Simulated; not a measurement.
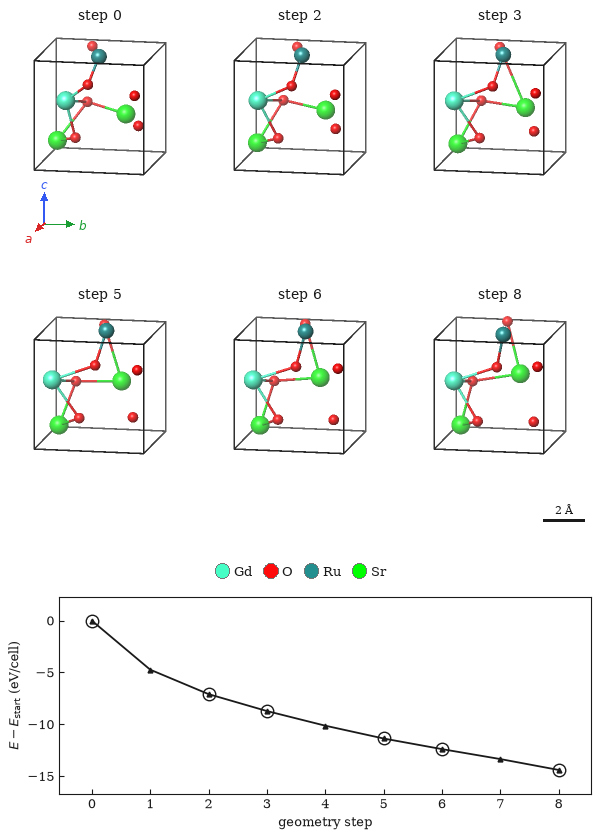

Frames of a relaxation of an amorphous cell of composition Sr2GdRuO6 (coarse preliminary run), marked on the history of the run. The picture is a ball-and-stick view of the cell of the calculation, seen slightly off an axis.

These are results of an electronic-structure code, DFT PBE, scalar-relativistic, plane waves, PAW, not measurements. (plane-wave cutoff 420 eV; k-point mesh 1 × 1 × 1; occupations gaussian; smearing width 0.1 eV; collinear spin; atoms relaxed in a fixed cell; force threshold 0.3 eV/Å; at most 10 steps)

### What happens along the run?

The relaxation stopped without meeting its thresholds, so the last structure isn't shown to be converged. The energy falls by 14.397 eV per cell of the calculation in 8 geometry steps. Largest force component: 15 eV/Å at the start, 1.4 eV/Å at the end. The atom that moves furthest is a Sr atom (1.02 Å along [−1 −1 3]). By element the largest moves are Sr 1.02 Å, O 0.92 Å, Ru 0.90 Å, Gd 0.68 Å. The cell doesn't change. Near-neighbour distances that change, for instance: Ru–Sr 4.606 → 3.334 Å, O–Ru 3.082 → 1.881 Å, Sr–Sr 2.728 → 3.812 Å, O–Sr 3.780 → 2.709 Å. New near contacts form, among them: O–Ru (3.08 → 1.88 Å), O–Sr (3.17 → 2.54 Å), O–Sr (3.19 → 2.53 Å), O–Sr (3.78 → 2.71 Å). Among the angles between lasting bonds that change: O–Gd–O 121.8° → 79.1°, O–Sr–O 110.1° → 151.5°, O–Sr–O 102.3° → 63.2°. The program noted that the starting moments weren't kept. From step 0 to 2: the Gd atom moves most (0.39 Å), energy −7.085 eV per cell of the calculation. From step 2 to 3: an O atom moves most (0.20 Å), energy −1.631 eV per cell of the calculation. From step 3 to 5: the Ru atom moves most (0.37 Å), energy −2.648 eV per cell of the calculation. From step 5 to 6: a Sr atom moves most (0.20 Å), energy −1.023 eV per cell of the calculation. From step 6 to 8: the Ru atom moves most (0.39 Å), energy −2.009 eV per cell of the calculation.

Limits of the set-up: the periodic images lie only 5.6 Å apart, so the values are limited by the cell's size.

Time and hardware: the PBE relaxation behind this (10 atoms in its input) lasted 5.6 s of wall time on 8 threads of AMD EPYC 9R45 (Zen 5), with a peak memory of 0.47 GiB. The command was `dft run input.yaml --threads 8 --pin off --max-ram 14336MiB --backend cpu --events-out ev --progress --plain --runs-dir out`. The host was shared, and the program was a development build.
